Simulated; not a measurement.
**A series of single points on SnS$_{2}$**

System: SnS$_{2}$ (3 atoms in the cell).
Method: DFT PBE+D3(BJ), scalar-relativistic, plane waves, PAW, no spin polarisation.

The 9 runs differ only in the geometry, by a strain of the cell at fixed fractional positions. Against run 5, the strain is εzz = η. The structure derives from an entry of the Crystallography Open Database.

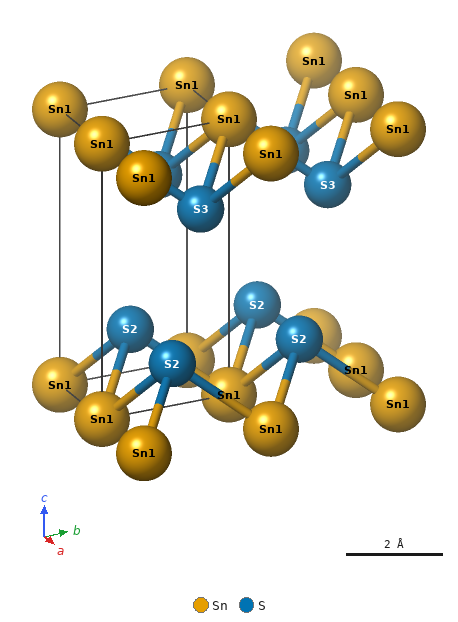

Figure 1. The structure of run 5 (ball-and-stick view of the cell of the calculation, repeated 2 × 2 × 1, seen slightly off an axis; atoms are numbered from 1 in the order of the input).

### Input of run 5
```yaml
crystal:
  lattice:
    - [3.6697414776, 0.0, 0.0]
    - [-1.8348707388, 3.1780893449, 0.0]
    - [0.0, 0.0, 5.8579202287]
  atoms:
    - { symbol: Sn, position: [0.0, 0.0, 0.0] }
    - { symbol: S, position: [0.6666666667, 0.3333333333, 0.2548559188] }
    - { symbol: S, position: [0.3333333333, 0.6666666667, 0.7451440812] }
basis:
  ecutwfc: 420
kpoints:
  mp_grid: { grid: [12, 12, 6] }
hamiltonian:
  xc: pbe
  dispersion: d3bj
scf:
  occupations: { method: gaussian, width: 0.05 }
output:
  forces: true
  stress: true
  eigenvalues: true
```

Command:
```bash
dft run input.yaml --threads 1 --pin off --max-ram 2560MiB --backend cpu --events-out ev --progress --plain --runs-dir out
```

Lattice vectors (Å) and fractional positions of run 5:
```
   3.669741    0.000000    0.000000
  -1.834871    3.178089    0.000000
   0.000000    0.000000    5.857920
Sn  0.000000  0.000000  0.000000
S   0.666667  0.333333  0.254856
S   0.333333  0.666667  0.745144
```

Run 6 differs from it as follows:
```diff
-    - [0.0, 0.0, 5.8579202287]
+    - [0.0, 0.0, 5.9159194389]
```

### Results, with one run withheld

| run | strain parameter η (%) | free energy per atom, from the lowest run given (meV) | pressure (GPa) | gap on the mesh (eV) |
| --- | --- | --- | --- | --- |
| 1 | −4.9505 | 13.24 | 3.35 | 1.09 |
| 2 | −3.9604 | 7.05 | 2.45 | 1.13 |
| 3 | −2.9703 | 2.68 | 1.59 | 1.17 |
| 4 | −1.9802 | 0.07 | 0.77 | 1.21 |
| 5 | 0.0000 | 0.00 | −0.73 | 1.26 |
| 6 | 0.9901 | ? | ? | ? |
| 7 | 1.9802 | 6.52 | −2.08 | 1.29 |
| 8 | 2.4752 | 9.14 | −2.40 | 1.29 |
| 9 | 2.9703 | 12.14 | −2.70 | 1.27 |

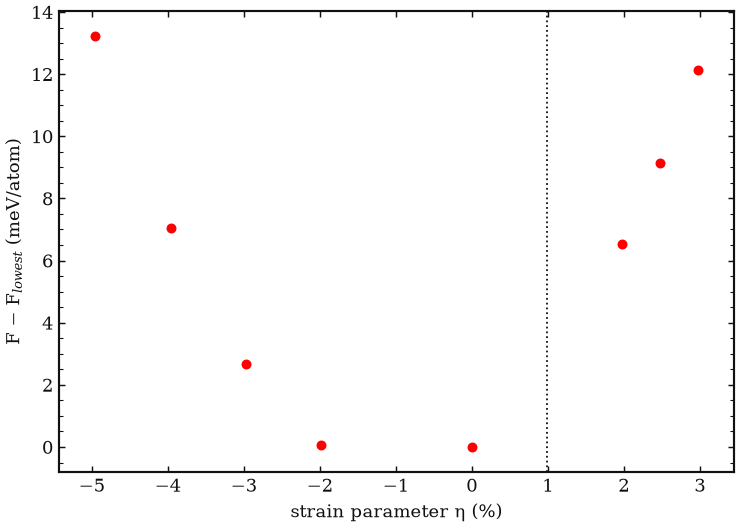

Figure 2. Free energy per atom of the runs given; the dotted line marks run 6.

What should run 6 give?

A cubic polynomial in the coordinate, fitted to the 8 runs given, misses them by under 0.01 meV per atom. With x = η + 0.8045, it reads F = −0.78266 + 0.29139 x + 0.85665 x² − 0.0070884 x³ (meV per atom). At run 6 it gives 2.46 meV per atom, and the run itself gives 2.46. The fit has its minimum at η = −0.9742 %. The gap on the mesh lies between 1.09 eV (run 1) and 1.29 eV (run 8); run 6 has 1.28 eV. These are gaps of this functional on this mesh, which can miss the band edges; they aren't the measured gap.

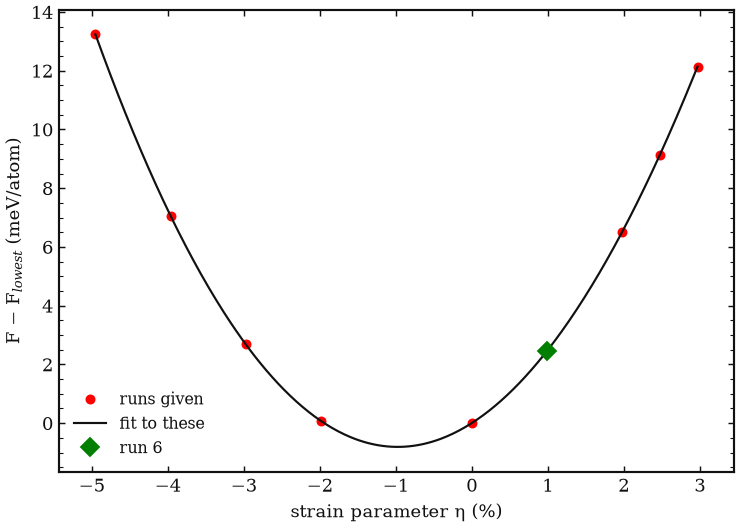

Figure 3. The fit and the withheld run.

### Output, shortened to warnings, some set-up lines, iterations and results (run 6)
```
Basis set: ecut = 420 eV, 1339 PW (Γ), exchange–correlation on 50×50×80 points (8 copies of the dense FFT grid, shifted against one another)
Symmetry: 12 space group operations
k-points: 100 of 864
Initial density: superposition of atomic densities (neutral atoms: chi_scale 0, normalization atom), corrected by the library's trained network
[...]
SCF iter   1: F=—  HF=-7830.390393 eV  |F-HF|=—  |Δ(HF+E_count)|=         —  Δρ=1.11e-3  dr2=5.04e-4  ethr=1.77e-3  ⟨swp⟩=6.2  Hψ=9887  notcnv=0
SCF iter   2: F=—  HF=-7830.389960 eV  |F-HF|=—  |Δ(HF+E_count)|=   4.34e-4  Δρ=5.96e-4  dr2=2.21e-4  ethr=1.94e-6  ⟨swp⟩=2.0  Hψ=3826  notcnv=0
SCF iter   3: F=—  HF=-7830.390147 eV  |F-HF|=—  |Δ(HF+E_count)|=   1.87e-4  Δρ=3.68e-4  dr2=7.43e-5  ethr=8.49e-7  ⟨swp⟩=2.0  Hψ=3000  notcnv=0
SCF iter   4: F=—  HF=-7830.390145 eV  |F-HF|=—  |Δ(HF+E_count)|=   2.09e-6  Δρ=1.52e-4  dr2=1.37e-5  ethr=2.86e-7  ⟨swp⟩=2.0  Hψ=2200  notcnv=0
SCF iter   5: F=—  HF=-7830.390140 eV  |F-HF|=—  |Δ(HF+E_count)|=   4.55e-6  Δρ=3.99e-5  dr2=1.92e-6  ethr=5.25e-8  ⟨swp⟩=2.0  Hψ=3000  notcnv=0
SCF iter   6: F=—  HF=-7830.390140 eV  |F-HF|=—  |Δ(HF+E_count)|=   4.08e-7  Δρ=2.34e-5  dr2=4.02e-7  ethr=7.40e-9  ⟨swp⟩=2.1  Hψ=2063  notcnv=0
SCF iter   7: F=-7830.390140 eV  HF=-7830.390140 eV  |F-HF|=4.03e-8  |Δ(HF+E_count)|=   1.38e-7  Δρ=7.66e-6  dr2=4.32e-8  ethr=3.85e-10  ⟨swp⟩=5.2  Hψ=6458  notcnv=0
SCF 1 converged in 7 iterations: F = -7830.390140 eV  dr2 = 4.32e-8
SCF converged after 7 iterations
Free energy (F): -7830.390140 eV
Harris-Foulkes:  -7830.390140 eV  (|F-HF|=4.03e-8)
Internal energy: -7830.390140 eV  (E = F + TS)
E sigma→0 (E₀):  -7830.390140 eV
Fermi energy:    6.987448 eV
--- Per-component energies (eV) ---
  E_band       = -122.643310
  E_kinetic    = 399.544549
  E_local      = -1570.673810  (includes V_loc(G=0)·N_el)
  E_nonlocal   = 26.929121
  E_hartree    = 832.233768
  E_xc         = -574.394476
  E_vxc        = -268.317077  (∫ρ·V_xc dr)
  E_paw        = -5342.989878  (= ΣΔE_a)
  E_vpaw       = -374.595660  (= ΣTr[D̂ρ^β])
  E_aug_tail   = 0.000003  (compensation charges beyond the density's cutoff)
  E_ewald      = -1600.074419
  E_disp       = -0.964998  (pairwise vdW)
  E_smearing   = -0.000000  (= −TS)
  E_closure    = 0.000000  (closes the sum)
  Σ components = -7830.390140   (vs F -7830.390140, Δ=0.00e0)
--- Forces (eV/Å), atoms counted from 1 ---
  atom   1  Sn     0.00000000    -0.00000000     0.00000000
  atom   2  S      0.00000000    -0.00000000    -0.28849742
  atom   3  S      0.00000000     0.00000000     0.28849742
  max |Σ_I F_I| component: 5.55e-17 eV/Å
--- Stress (GPa, compression-positive) ---
       -0.976385      -0.000000       0.000000
        0.000000      -0.976385      -0.000000
        0.000000      -0.000000      -2.320475
  P = ⅓ Tr σ = -1.4244 GPa (-14.244 kbar)
```

Timing: 9 timed runs behind this (PBE+D3(BJ) single point; inputs of 3 atoms) took 5.6 to 6.4 s of wall time each (median 5.9 s), on one thread of Intel Xeon Platinum 8259CL (Skylake/Cascade Lake). The hosts were shared with other jobs. The program was a development build.
